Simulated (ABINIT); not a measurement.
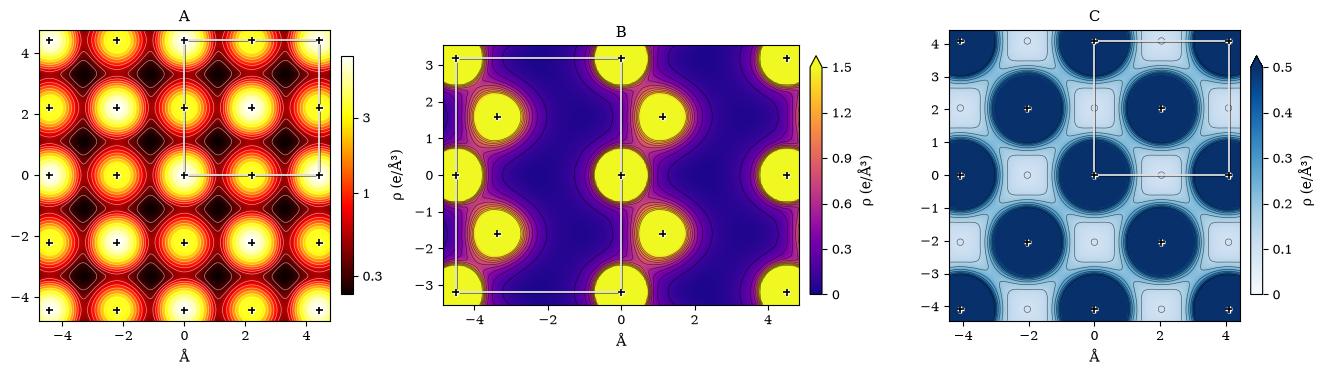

The valence electron density of 3 systems, each on a plane through atoms (crosses mark nuclei in the plane).

These are results of ABINIT, Kohn-Sham DFT of a periodic cell, PBEsol, JTH PAW PBE v2.0, not measurements.

System 1: TaN, the (100) plane of the conventional cell. Space group Fm-3m; a cell that goes back to a database of computed crystals (as listed there, or changed since), not necessarily the ambient phase; computed pressure about −11 GPa in this cell.

```yaml
crystal:
  lattice:
    - [4.42265, 0.00000, 0.00000]
    - [0.00000, 4.42265, 0.00000]
    - [0.00000, 0.00000, 4.42265]
  atoms:
    - { symbol: Ta, position: [0.50000, 0.00000, 0.00000] }
    - { symbol: Ta, position: [0.00000, 0.50000, 0.00000] }
    - { symbol: Ta, position: [0.00000, 0.00000, 0.50000] }
    - { symbol: Ta, position: [0.50000, 0.50000, 0.50000] }
    - { symbol: N, position: [0.00000, 0.00000, 0.00000] }
    - { symbol: N, position: [0.50000, 0.50000, 0.00000] }
    - { symbol: N, position: [0.50000, 0.00000, 0.50000] }
    - { symbol: N, position: [0.00000, 0.50000, 0.50000] }
```

System 2: GaN, the (011) plane of the conventional cell. Space group F-43m; a cell that goes back to a database of computed crystals (as listed there, or changed since), not necessarily the ambient phase.

```yaml
crystal:
  lattice:
    - [4.50700, 0.00000, 0.00000]
    - [0.00000, 0.00000, -4.50700]
    - [0.00000, 4.50700, 0.00000]
  atoms:
    - { symbol: Ga, position: [0.50000, 0.50000, 0.00000] }
    - { symbol: Ga, position: [0.00000, 0.50000, 0.50000] }
    - { symbol: Ga, position: [0.00000, 0.00000, 0.00000] }
    - { symbol: Ga, position: [0.50000, 0.00000, 0.50000] }
    - { symbol: N, position: [0.25000, 0.75000, 0.25000] }
    - { symbol: N, position: [0.75000, 0.75000, 0.75000] }
    - { symbol: N, position: [0.75000, 0.25000, 0.25000] }
    - { symbol: N, position: [0.25000, 0.25000, 0.75000] }
```

System 3: Ag, the (100) plane of the conventional cell. Space group Fm-3m.

```
Ag
1.0
     4.08550    0.00000    0.00000
     0.00000    4.08550    0.00000
     0.00000    0.00000    4.08550
Ag
4
Direct
  0.00000 0.00000 0.00000
  0.50000 0.50000 0.00000
  0.50000 0.00000 0.50000
  0.00000 0.50000 0.50000
```

**Which map belongs to which system?**

Panel A is system 1, TaN: the plane holds Ta and N. Ta–N (2.21 Å): the density is about 0.52 e/Å³ at the midpoint. Panel B is system 2, GaN: the plane holds Ga and N. Ga–N (1.95 Å): ρ is about 0.73 e/Å³ halfway. Panel C is system 3, Ag: the plane holds Ag. Ag–Ag (2.89 Å): ρ at the midpoint is about 0.21 e/Å³.

Time and hardware: 3 timed runs behind this (PBEsol single point) took 3.8 s to 2.4 min of wall time each, on one thread of various Intel Xeon processors. Launch command: `abinit run.abi > log 2>&1`. The hosts were shared with other jobs.
